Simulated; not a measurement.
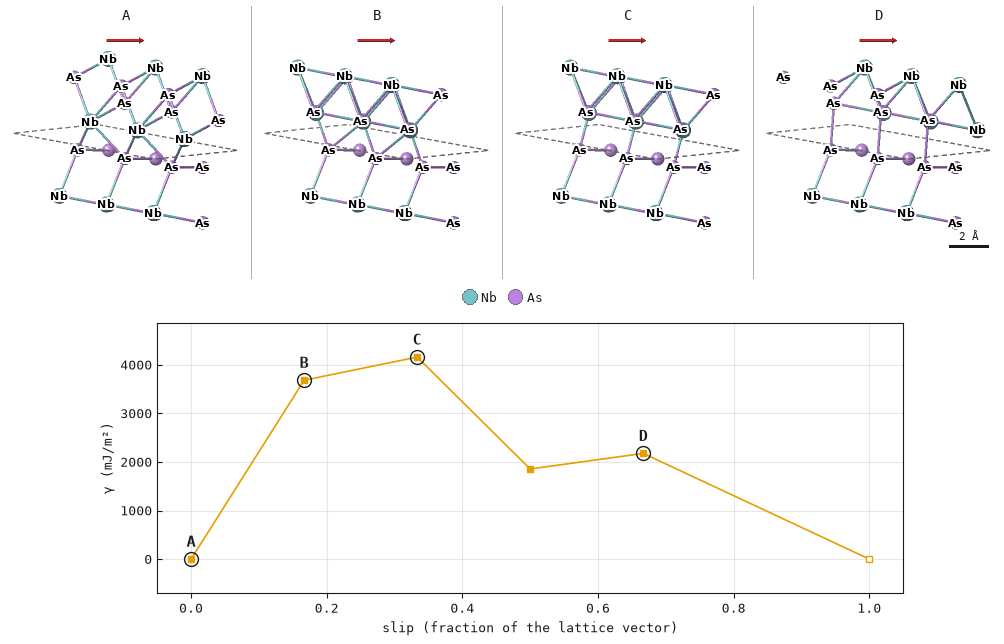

Solid NbAs₂ (C2/m): the crystal above a cut along the (0 0 1) plane of the conventional cell (between a plane of As below and one of Nb above, 1.87 Å apart) is slid rigidly by fractions of an in-plane lattice vector 6.87 Å long (a generalised stacking fault). One cut stands in each cell, which starts 13.5 Å high; nothing is relaxed, and the dashed outline marks the cut, the arrow on top the direction of slip. The lettered frames are marked on the plot. Hollow markers are points alike by symmetry, not computed again. A ball-and-stick model of the layers on both sides of the cut, seen from the side, nearly along the cut plane.

The calculation used DFT PBEsol, scalar-relativistic, plane waves, PAW. (plane-wave cutoff 420 eV; k-point mesh 15 × 10 × 4; occupations gaussian; smearing width 0.15 eV; no spin polarisation). Energies (free energies at the smearing named) are counted from the relaxed crystal.

Read off the main features of the energy profile.

The curve starts and ends at zero, since a full lattice vector restores the crystal. Its highest computed point is 4159 mJ/m² at slip 0.333. The points are too sparse to place its extrema closely. Relaxation across the fault would lower the values.

Time and hardware: 5 of the runs behind this (PBEsol single point; inputs of 12 atoms) took 2.1 to 2.6 min of wall time each (median 2.5 min), on 2 threads of Intel Xeon 6975P-C (Granite Rapids). Launch command: `dft run input.yaml --threads 2 --pin off --max-ram 5120MiB --backend cpu --events-out ev --progress --plain --runs-dir out`. The hosts were shared with other jobs. The program was a development build.
